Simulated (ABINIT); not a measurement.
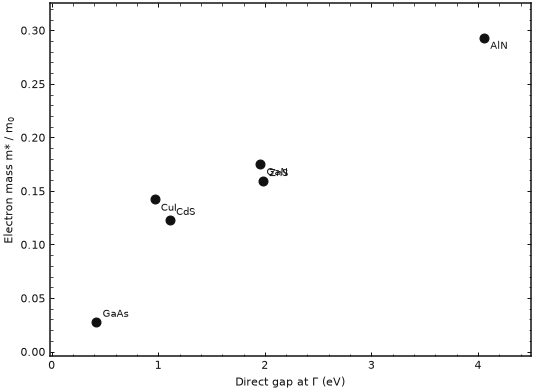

Electron mass at the conduction-band bottom at Γ (harmonic mean of the principal masses, from density-functional perturbation theory in ABINIT) against the direct gap on the same cell, functional and potentials, for wurtzite compounds. No spin polarisation, no spin-orbit coupling; potentials: PseudoDojo NC SR LDA v0.4.1 standard, PseudoDojo NC SR PBE v0.4.1 standard and PseudoDojo NC SR PBEsol v0.4.1 standard.

Q: How does the electron mass follow the gap?

A: The two-band k·p rule m0/m* = 1 + Ep/Eg turns each pair into an energy Ep: GaAs 14.7, CuI 5.8, CdS 7.9, GaN 9.2, ZnS 10.5 and AlN 9.8 eV, with a median of 9.5 eV. Ep varies from compound to compound, so the gap fixes the mass only roughly.

```csv
compound,functional,a (Å),gap at Γ (eV),m*/m0
GaAs,PBEsol,3.991,0.419,0.0278
CuI,PBEsol,4.310,0.966,0.142
CdS,PBE,4.199,1.109,0.123
GaN,LDA,3.189,1.957,0.175
ZnS,LDA,3.811,1.981,0.159
AlN,PBE,3.128,4.057,0.293
```

This Ep is only what the two-band rule gives at this level of theory; tabulated Kane energies are larger. An understated gap makes such a mass too light. Spin-orbit coupling is left out, which matters for I and As. The usual form of GaAs is zincblende. The usual form of CuI is zincblende. GaN: the cell was built from a pattern and not relaxed, so its bond lengths can be off. The usual form of ZnS is zincblende, though both occur.

Timing: 12 timed runs behind this (inputs of 4 atoms) took 50 s to 13 min of wall time each (median 2.4 min), on one thread of various AMD EPYC, Arm Neoverse and Intel Xeon processors. Of these: PBE single point (2 runs), 71 s to 2 min each; LDA single point (2 runs), 94 s to 2.2 min each; PBEsol single point (2 runs), 2.4 to 5.9 min each. The times give a sense of scale, and aren't a controlled comparison. The hosts were shared with other jobs.
